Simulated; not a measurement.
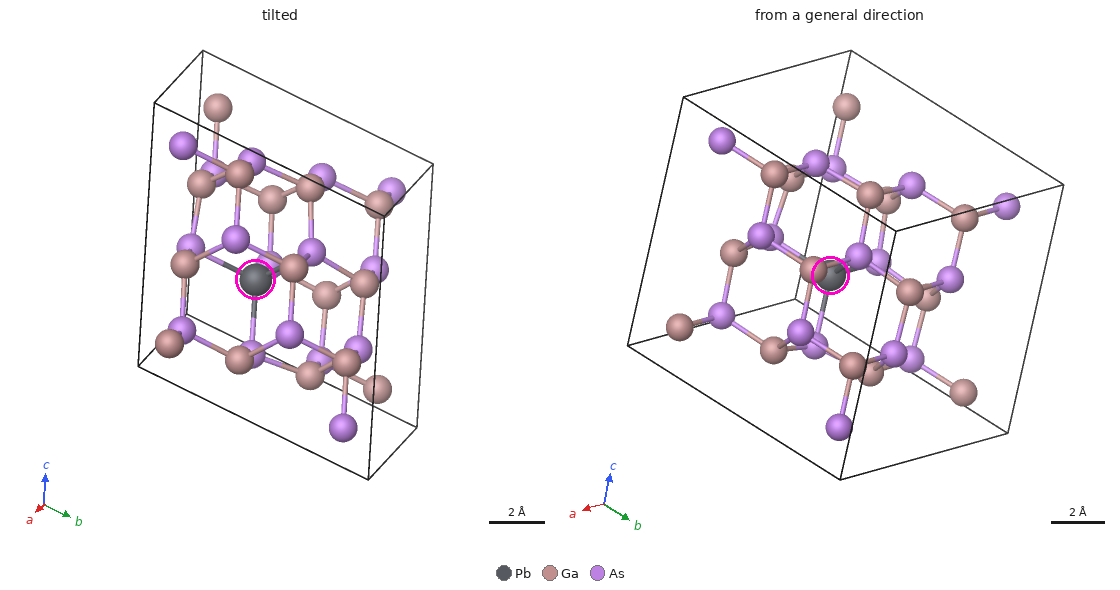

Figure: ball-and-stick view slightly off an axis and from a general direction. Atoms at the boundary of the supercell (the box) are drawn once for each face, edge or corner they touch. The host is GaAs, in a cell of 32 sites, and the cell carries a charge of -1. A ring marks the defect's site.

**Spot the defect.**

Lead on a gallium site (a substitutional impurity). It is bonded to four As in a tetrahedral arrangement at about 2.8 Å.

The atoms were relaxed in the host's cell with DFT PBEsol, scalar-relativistic, plane waves, PAW.

Run time: the PBEsol relaxation behind this (32 atoms in its input) took 42 s of wall time on 8 threads of Arm Neoverse V1, with a peak memory of 2.1 GiB. The machine was shared, so the time is rough. The program was a development build.
